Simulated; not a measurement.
Here is a crystal structure:

```
Mg Cd Te
1.0
     4.57760    0.00000    0.00000
    -2.28880    3.96431    0.00000
     0.00000    0.00000   22.32821
Mg Cd Te
3 3 6
Direct
  0.33333 0.66667 0.16591
  0.00000 0.00000 0.49924
  0.66667 0.33333 0.83258
  0.00000 0.00000 0.00034
  0.66667 0.33333 0.33368
  0.33333 0.66667 0.66701
  0.00000 0.00000 0.12618
  0.33333 0.66667 0.29090
  0.66667 0.33333 0.45952
  0.00000 0.00000 0.62423
  0.33333 0.66667 0.79285
  0.66667 0.33333 0.95756
```

> Work out the structure from the coordinates.

The stoichiometry is MgCdTe2. It belongs to space group R3m (No. 160) and has a rhombohedral (trigonal R) lattice. The cell has 12 atoms, namely 3 Mg, 3 Cd, 6 Te. Mg is linked to four Te in a tetrahedral arrangement at 2.79 Å. About every Cd there are four Te in a tetrahedral arrangement at 2.81 Å. Te takes two kinds of site: 3a with three Mg and one Cd in a tetrahedral arrangement (2.79 Å to Mg, 2.81 Å to Cd); 3a with three Cd and one Mg in a tetrahedral arrangement (2.81 Å to Cd, 2.79 Å to Mg). The bonds build a three-dimensional framework.

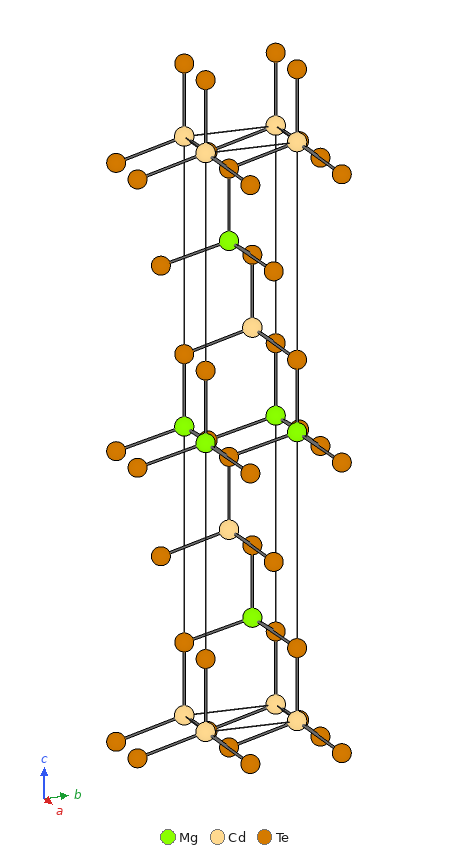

The crystal in a ball-and-stick representation, seen slightly off an axis. The lines enclose the conventional unit cell; boundary atoms appear with their images. A few atoms beyond the faces are included.

Origin of the cell: a structure listed in the Materials Project. The final geometry of a relaxation with the program, DFT PBEsol, scalar-relativistic, plane waves, PAW is shown.

Time and hardware: a run of the PBEsol cell relaxation behind this (4 atoms in its input) took 50 s of wall time on 2 threads of Arm Neoverse V1, with a peak memory of 0.47 GiB. Command: `dft run input.yaml --threads 2 --pin off --max-ram 5120MiB --backend cpu --events-out ev --progress --plain --runs-dir out`. The host was shared, and the program was a development build.
